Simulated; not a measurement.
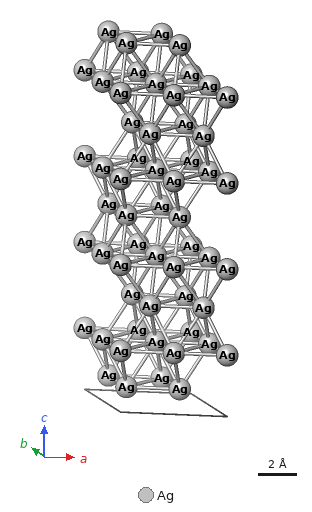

This is the input geometry for a relaxation of a slab of composition Ag (cut from the P6_3/mmc phase). The picture is a ball-and-stick view of the 2 × 2 repeat of the cell, outlined in the plane, without the vacuum, seen slightly off an axis.

Case: (0 0 1) slab, atoms relaxed. The slab is the (0 0 1) face of Ag.

The calculation used DFT PBEsol, scalar-relativistic, plane waves, PAW.

Input
```yaml
crystal:
  lattice:
    - [2.8709531734, 0.0, 0.0]
    - [-1.4354765867, 2.4863183812, 0.0]
    - [0.0, 0.0, 33.6761177685]
  atoms:
    - { symbol: Ag, position: [0.3333333333, 0.6666666667, 0.2227097569] }
    - { symbol: Ag, position: [0.0, 0.0, 0.2920323176] }
    - { symbol: Ag, position: [0.6666666667, 0.3333333333, 0.3613548784] }
    - { symbol: Ag, position: [0.0, 0.0, 0.4306774392] }
    - { symbol: Ag, position: [0.3333333333, 0.6666666667, 0.5] }
    - { symbol: Ag, position: [0.0, 0.0, 0.5693225608] }
    - { symbol: Ag, position: [0.6666666667, 0.3333333333, 0.6386451216] }
    - { symbol: Ag, position: [0.0, 0.0, 0.7079676824] }
    - { symbol: Ag, position: [0.3333333333, 0.6666666667, 0.7772902431] }
basis:
  ecutwfc: 420
kpoints:
  mp_grid: { grid: [12, 12, 1] }
hamiltonian:
  xc: pbesol
scf:
  occupations: { method: gaussian, width: 0.1 }
output:
  forces: true
  eigenvalues: true
  write_density: true
  write_potential: true
  elf: true
  volumetric_format: npy
relax:
  adjacent_minimum: "off"
  f_tol: 0.02
  max_steps: 60
efield:
  axis: 3
  dipole_correction: true
  ramp_width: 0.04
```

Launched with:
```bash
dft run input.yaml --threads 2 --pin off --max-ram 5120MiB --backend cpu --events-out ev --progress --plain --runs-dir out
```

Q: Where does the relaxation end?

A: The largest moves relative to the layer's centre, 0.044 Å, are those of Ag1 and Ag9. Ag1 goes along the normal (+c). The cell doesn't change. Near-neighbour distances that change, for instance: Ag1–Ag2 2.863 → 2.848 Å, Ag3–Ag4 2.863 → 2.858 Å. The energy falls by 2.3 meV per cell of the calculation in 2 geometry steps. The largest force component goes from 0.062 to 0.00098 eV/Å.

Cost: the PBEsol relaxation behind this (9 atoms in its input) took 88 s on 2 threads of Intel Xeon Platinum 8488C (Sapphire Rapids), with a peak memory of 0.84 GiB. The host was shared, and the program was a development build.
